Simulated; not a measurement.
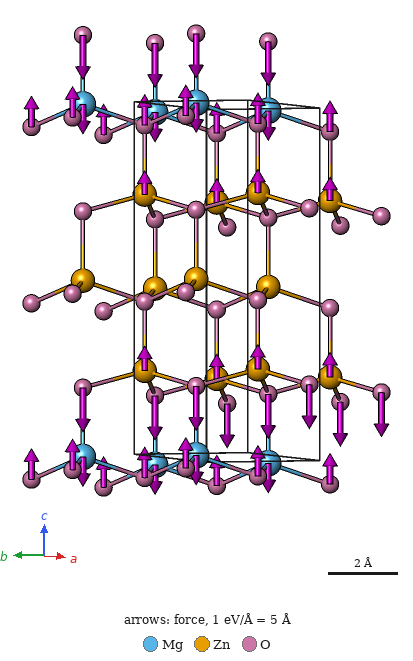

Starting geometry of solid MgZn3O4 (set up in P3m1) with the computed forces as purple arrows. Style: ball-and-stick. Shown: the cell of the calculation, repeated 2 × 2 × 1 with one cell outlined, from a free direction.

Case: superlattice of 1 and 3 planes along [0 0 1].

Method: DFT PBE, scalar-relativistic, plane waves, PAW. (plane-wave cutoff 420 eV; k-point mesh 12 × 12 × 4; occupations gaussian; smearing width 0.02 eV; no spin polarisation; cell and atoms relaxed; force threshold 0.01 eV/Å; at most 45 steps)

### What follows when this structure is relaxed?

It isn't relaxed: the largest force vector, on an O atom, is 0.26 eV/Å. The final displacements follow the starting forces only in part (cosine between the two patterns 0.68). The atom that moves furthest relative to the cell is an O atom (0.055 Å along −c). Largest moves by element: O 0.055 Å, Zn 0.048 Å, Mg 0.002 Å. The drawn cell changes at constant volume: a = b 3.325 → 3.288 Å (−1.1 %), c 10.267 → 10.501 Å (+2.3 %). Among the contacts that change: Mg–O 1.998 → 1.984 Å, Mg–O 2.014 → 2.002 Å, O–Zn 2.014 → 2.003 Å. Bond angles that change, for instance: Mg–O–Zn 106.1° → 108.7°, O–Zn–O 106.1° → 108.7°, Zn–O–Zn 112.6° → 110.2°. The space group stays P3m1 (No. 156). After 6 accepted moves (8 points after the start) the energy has fallen by 3.9 meV per atom. Largest force component: 0.26 eV/Å at the start, 0.0032 eV/Å at the end. Pressure: −0.17 GPa at the start and 0.01 GPa at the end. The SCF was repeated twice at an unchanged geometry on a basis and grid sized afresh for the cell, which shifted the energy by 0.2 meV per atom at most. Cost: 2.7 min on 2 threads of Arm Neoverse V1, on a shared host, peak memory 0.51 GiB.
